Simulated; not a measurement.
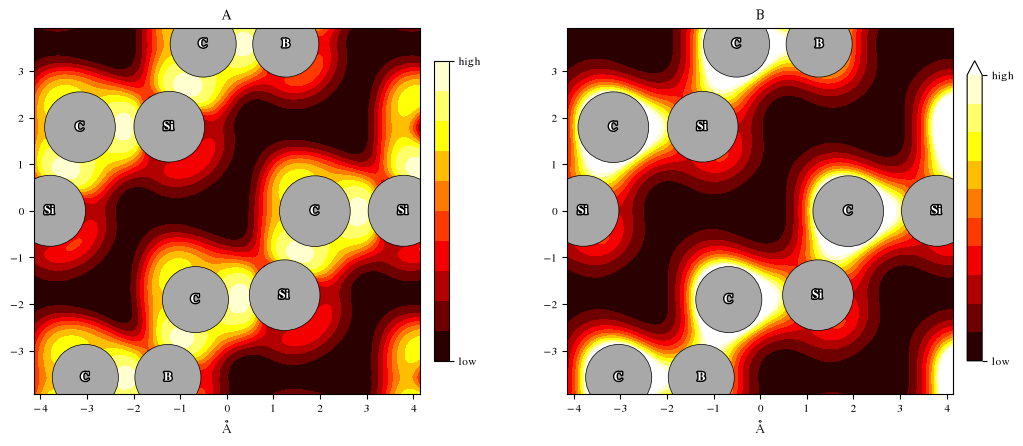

Si15BC16 (cell with a defect): 2 fields on the (011̄) plane of the calculation cell, with unlabelled colour scales. Grey discs cover the atomic cores.

Spin-polarised.

The calculation used DFT PBE, scalar-relativistic, plane waves, PAW.

```
CELL_PARAMETERS angstrom
-4.37973 -4.37973 4.37973
4.37973 -4.37973 -4.37973
4.37973 4.37973 4.37973
ATOMIC_POSITIONS crystal
B 0.25000 0.75000 0.25000
Si 0.00326 0.75000 0.49783
Si 0.49783 0.50326 0.25000
Si 0.25000 0.50326 0.49783
Si 0.00217 0.50217 0.75543
Si 0.75000 0.75000 0.75000
Si 0.49783 0.75000 0.00326
Si 0.00326 0.99783 0.25000
Si 0.75000 0.25000 0.25000
Si 0.49674 0.24457 0.49674
Si 0.25000 0.25000 0.75000
Si 0.00217 0.25543 0.00217
Si 0.75543 0.50217 0.00217
Si 0.74457 0.99674 0.49674
Si 0.49674 0.99674 0.74457
Si 0.25000 0.99783 0.00326
C 0.25000 0.51647 0.25000
C 0.00062 0.50062 0.50175
C 0.49938 0.25114 0.25000
C 0.25000 0.25114 0.49938
C 0.99825 0.24886 0.74886
C 0.74886 0.49825 0.74886
C 0.50175 0.50062 0.00062
C 0.01647 0.75000 0.25000
C 0.75114 0.99938 0.25000
C 0.48353 0.98353 0.48353
C 0.25000 0.99938 0.75114
C 0.00062 0.00175 0.00062
C 0.74886 0.24886 0.99825
C 0.75114 0.75000 0.49938
C 0.49938 0.75000 0.75114
C 0.25000 0.75000 0.01647
```

Match the panels to the quantities (electron localisation function and valence pseudo-density).

Panel A: electron localisation function. Panel B: valence pseudo-density. From the grid: B–C (1.77 Å): ρ is about 0.91 e/Å³ halfway; the ELF peaks at about 0.95 between the atoms. Si–C (1.90 Å): the density is about 0.86 e/Å³ at the midpoint; the ELF peaks at about 0.95 between the atoms.

Timing: the PBE relaxation behind this (32 atoms in its input) needed 14 s on 8 threads of Arm Neoverse V1, with a peak memory of 0.83 GiB. Launch command: `dft run input.yaml --threads 8 --pin off --max-ram 16384MiB --backend cpu --events-out ev --progress --plain --runs-dir out`. The host was shared, and the program was a development build.
